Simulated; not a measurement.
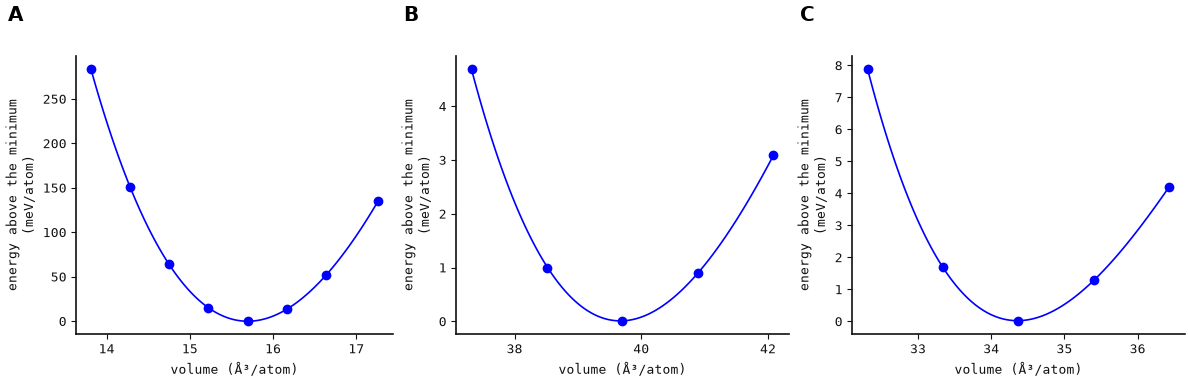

Each panel shows the energy above the minimum against volume for one of these solids: BiTeBr, P3m1 (No. 156); I, Cmce (No. 64); W, Im-3m (No. 229).

Calculation: third-order Birch-Murnaghan fit to density functional energies at scaled volumes of the given relaxed cell, shape and atoms relaxed at each volume (as far as symmetry leaves them free); energies count from the fitted minimum; plane waves with PAW datasets, Γ-centred k mesh. Level: PBEsol, no spin polarisation.

Match the panels to the solids.

A is W (energy above the minimum from −0.2 meV/atom to 284.1 meV/atom, V0 15.7 Å³/atom, B0 325 GPa); B is I (energy above the minimum from 0.0 meV/atom to 4.7 meV/atom, V0 39.67 Å³/atom, B0 8.52 GPa); C is BiTeBr (energy above the minimum from 0.0 meV/atom to 7.9 meV/atom, V0 34.36 Å³/atom, B0 15.1 GPa).

For BiTeBr, limits of the calculation: pressure derivative unusual.

For I, limits of the calculation: pressure derivative unusual.

Cost: 18 of the runs behind this took 2.1 s to 3.1 min of wall time each (median 31 s), on one thread of Arm Neoverse V1 or Intel Xeon Platinum 8488C (Sapphire Rapids). The hosts were shared with other jobs. The program was a development build.
